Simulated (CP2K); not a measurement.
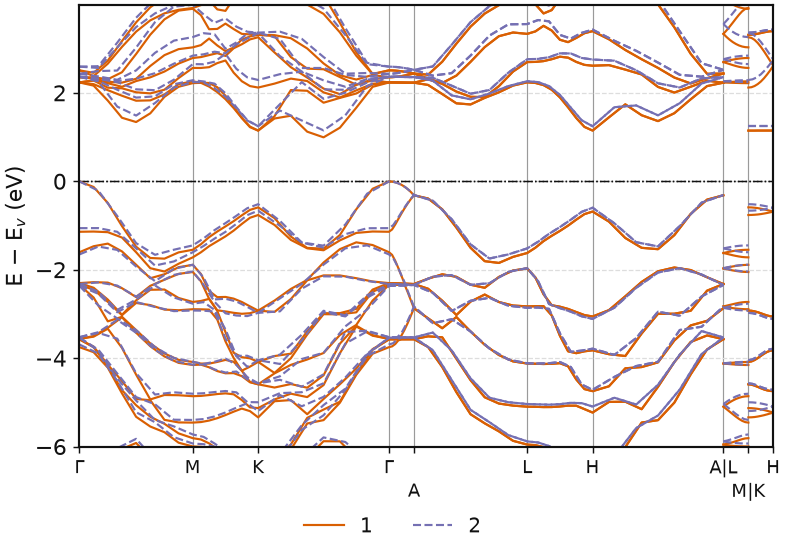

Band structures of WS₂, space group P6_3/mmc, 6 atoms in the cell (a = 3.180 Å, c = 12.500 Å (hexagonal axes)), by two methods on the same cell. Each is counted from its own valence-band top.

Question: Which curve is which? The methods: PBEsol, TB-mBJ.

Answer: 1 is PBEsol; 2 is TB-mBJ. PBEsol gives a gap of 1.00 eV along the path and TB-mBJ gives a gap of 1.16 eV along the path.

Settings. PBEsol: POTENTIAL_UZH W GTH-PBE-q14, S GTH-PBE-q6; TZVP-MOLOPT-PBE-GTH basis, no spin polarisation, no spin-orbit coupling, 10×10×3 k mesh, Fermi-Dirac smearing of 0.05 eV (CP2K). TB-mBJ: POTENTIAL_UZH W GTH-PBE-q14, S GTH-PBE-q6; TZVP-MOLOPT-PBE-GTH basis, no spin polarisation, no spin-orbit coupling, 10×10×3 k mesh, Fermi-Dirac smearing of 0.026 eV (CP2K 2026.2).

The potentials were made for another functional. The basis of atomic orbitals isn't converged, which shifts gaps and empty levels. Spin-orbit coupling is left out, which matters for W. TB-mBJ: this is a model potential without an energy functional, so only levels have meaning. LDA, GGA and most meta-GGA functionals understate gaps.

Wall time of the runs with 6 atoms in the input: PBEsol band structure, 23 s; TB-mBJ band structure, 81 s. They ran on 4 MPI ranks of Arm Neoverse V1. Launch command: `OMP_NUM_THREADS=1 mpirun -n 4 cp2k.psmp -i ws2_bands.inp -o ws2_bands.out`. The times give a sense of scale, and aren't a controlled comparison. The hosts were shared with other jobs.
